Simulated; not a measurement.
InSe (R3m, No. 160): coordinates from a relaxation with DFT, PAW plane waves, r2scan.

```yaml
crystal:
  lattice:
    - [4.06023, 0.00000, 0.00000]
    - [-2.03012, 3.51626, 0.00000]
    - [0.00000, 0.00000, 25.70128]
  atoms:
    - { symbol: Se, position: [0.33333, 0.66667, 0.04725] }
    - { symbol: Se, position: [0.00000, 0.00000, 0.17474] }
    - { symbol: In, position: [0.66667, 0.33333, 0.33206] }
    - { symbol: In, position: [0.66667, 0.33333, 0.22327] }
    - { symbol: Se, position: [0.00000, 0.00000, 0.38059] }
    - { symbol: Se, position: [0.66667, 0.33333, 0.50808] }
    - { symbol: In, position: [0.33333, 0.66667, 0.66540] }
    - { symbol: In, position: [0.33333, 0.66667, 0.55661] }
    - { symbol: Se, position: [0.66667, 0.33333, 0.71392] }
    - { symbol: Se, position: [0.33333, 0.66667, 0.84141] }
    - { symbol: In, position: [0.00000, 0.00000, 0.99873] }
    - { symbol: In, position: [0.00000, 0.00000, 0.88994] }
```

What will a dark-field STEM-like image along [310] show? Simulated incoherent Z contrast: every atom adds Z^1.7 spread by a probe of 0.86 Å full width; channelling and multiple scattering are left out. Shot noise was added.

Answer. The columns repeat on an oblique net of 1.33 × 8.58 Å with an angle of 93° (plane group p1). The brightest columns hold 1 In per repeat; in falling brightness follow 1 Se (about 55 %). Brightness is counted from the darkest point of the image. The shortest distance between visible columns is 1.32 Å in projection. Along the beam the structure repeats every 10.74 Å.

| column | atoms along the beam per repeat | peak brightness |
| --- | --- | --- |
| In | 1 In | 100 % |
| Se | 1 Se | 55 % |

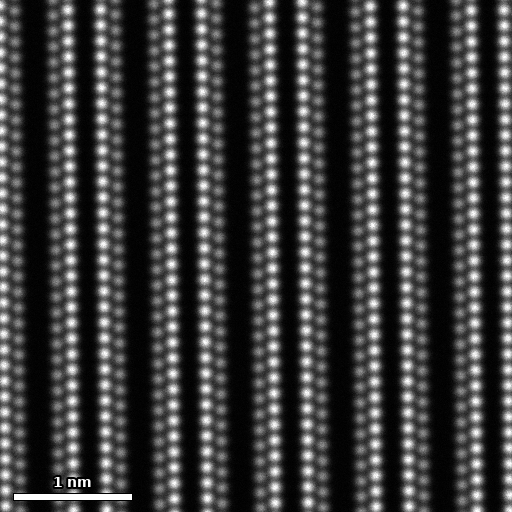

The simulated image.

Timing: the run behind this (4 atoms in its input) took 5 min of wall time on 2 threads of Arm Neoverse N1, with a peak memory of 2.1 GiB. Launch command: `dft run input.yaml --threads 2 --pin off --max-ram 2560MiB --backend cpu --events-out ev --progress --plain --runs-dir out`. The host was shared with other jobs. The program was a development build.
